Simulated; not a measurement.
**FeSb₂: densities and their changes**

Space group Pnn2; not relaxed (largest force 0.7 eV/Å); spin-polarised.

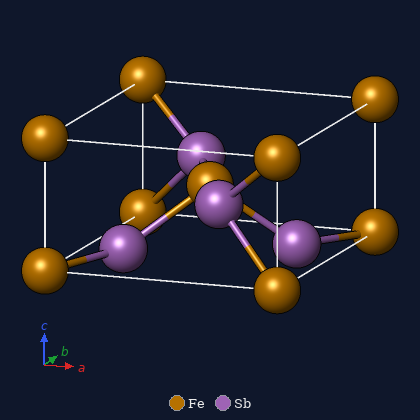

The conventional cell.

Input file:

```
crystal:
  lattice:
    - [5.8328, 0.0, 0.0]
    - [0.0, 6.5376, 0.0]
    - [0.0, 0.0, 3.1973]
  atoms:
    - { symbol: Fe, position: [0.0, 0.0, 0.0], spin: 4.0 }
    - { symbol: Fe, position: [0.5, 0.5, 0.5], spin: 4.0 }
    - { symbol: Sb, position: [0.1879, 0.355, 0.038] }
    - { symbol: Sb, position: [0.8121, 0.645, 0.038] }
    - { symbol: Sb, position: [0.3121, 0.855, 0.538] }
    - { symbol: Sb, position: [0.6879, 0.145, 0.538] }
magnetization:
  spin_polarized: true
basis:
  ecutwfc: 420
  fft_grid_basis: typed
kpoints:
  mp_grid: { grid: [6, 6, 10] }
hamiltonian:
  xc: pbe
  pseudopotentials: { kind: paw }
scf:
  occupations: { method: gaussian, width: 0.05 }
output:
  forces: true
  stress: true
  eigenvalues: true
  bader: true
  write_density: true
  volumetric_format: npy
  populations: true
  elf: true
```

Launched as:

```sh
dft run input.yaml --threads 2 --pin off --max-ram 4096MiB --backend cpu --events-out ev --progress --plain --runs-dir out
```

The picture shows the conventional cell (a = 5.83 Å, b = 6.54 Å, c = 3.20 Å, α = 90.00°, β = 90.00°, γ = 90.00°).

Computed with DFT PBE, scalar-relativistic, plane waves, PAW.

Core electrons are frozen (PAW), so the maps are meaningful between the atoms, not at the nuclei.

## 1. Bonding charge

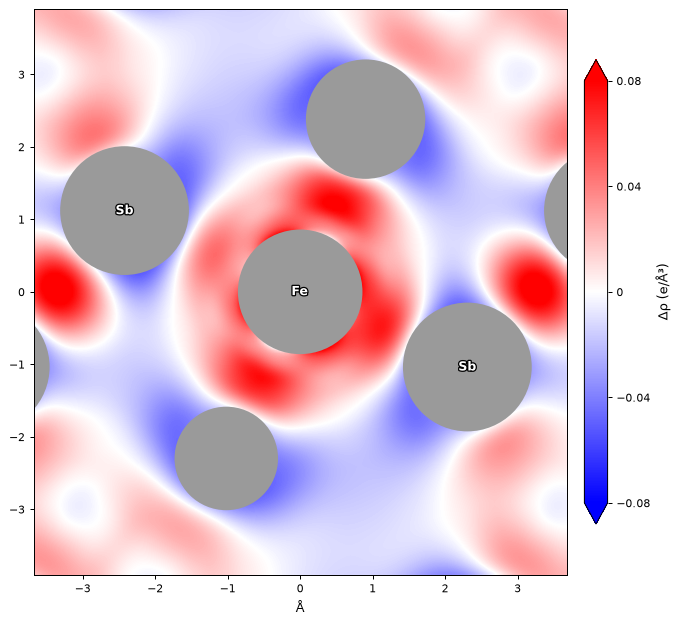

Density of the crystal less the sum of free-atom densities: a map on the (111) plane of the conventional cell, with grey discs over the atomic cores. Cores are masked to 0.9 Å (Fe) and 0.9 Å (Sb).

Where does charge go when the atoms form this crystal?

Answer. Fe–Sb (2.53 Å): Δρ is +0.07 e/Å³ at the midpoint.
- Sb–Sb (2.90 Å): Δρ is +0.09 e/Å³ at the midpoint, where it peaks: a build-up of bond charge.
- Fe–Fe (3.20 Å): Δρ is +0.011 e/Å³ at the midpoint (this contact isn't in the plane drawn).
- Over the whole cell, outside the masked cores, the largest gain, 0.09 e/Å³, lies 1.5 Å from an antimony nucleus, and the largest loss lies at the edge of the masked core of Fe.
- The rearranged charge, half the integral of |Δρ|, is about 0.26 e an atom.
- Bader charges: Fe −0.06 and Sb +0.03 e.

## 2. One group of states

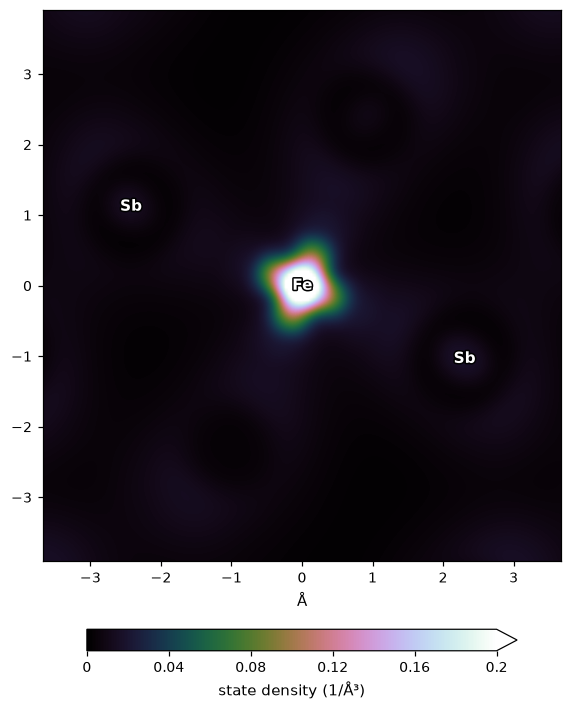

Density of the Kohn–Sham states from −3.9 to −1.9 eV about the Fermi level (the middle third of the occupied valence band), scaled to one electron a cell: a map on the (111) plane of the conventional cell.

What is the character of these states?

Answer. Projected on a minimal set of atomic orbitals (Löwdin), they are Sb 5p (55 %) and Fe 3d (35 %). In space (atomic cells sized by Bader volumes) the density divides as Sb about 60 % and Fe about 40 %.

## 3. Change of volume

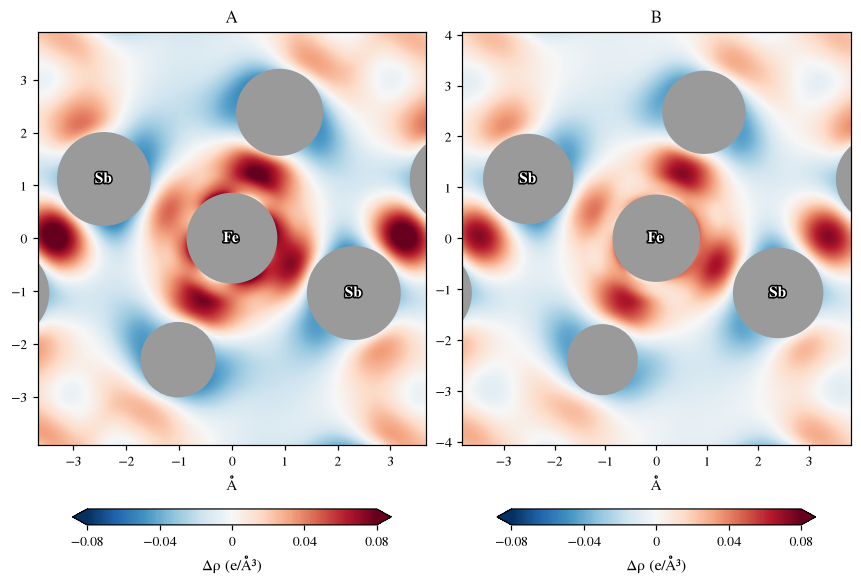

FeSb₂: deformation density on the (111) plane of the conventional cell at two volumes, with the same fractional coordinates and one colour scale. Grey discs cover the cores.

Which panel is the larger cell, by how much, and what changes?

Answer. B is the larger cell: B has 112 % of the volume of A. From A to B, Fe–Sb goes from 2.53 to 2.63 Å, and Δρ at its midpoint from +0.072 to +0.067 e/Å³. From A to B, Sb–Sb goes from 2.90 to 3.01 Å, and Δρ at its midpoint from +0.09 to +0.07 e/Å³. The pressure is −0.5 GPa in A and −7.1 GPa in B. Bader charges in A: Fe −0.06 and Sb +0.03 e; in B: Fe +0.08 and Sb −0.04 e. The rearranged charge is 0.26 e an atom in A and 0.21 e in B. The net moment is 0.00 μB a cell in A and 2.27 μB in B. The scaled cell isn't relaxed: forces reach 0.4 eV/Å.

## 4. Putting it together

The two pressures give a mean stiffness −ΔP/Δln V of about 59 GPa over this range, with the atoms held at their fractional positions.

Run times: 10 min (base cell), 13 min (state densities) and 6.4 min (scaled cell), on 2 threads of Arm Neoverse N1, on a shared host.
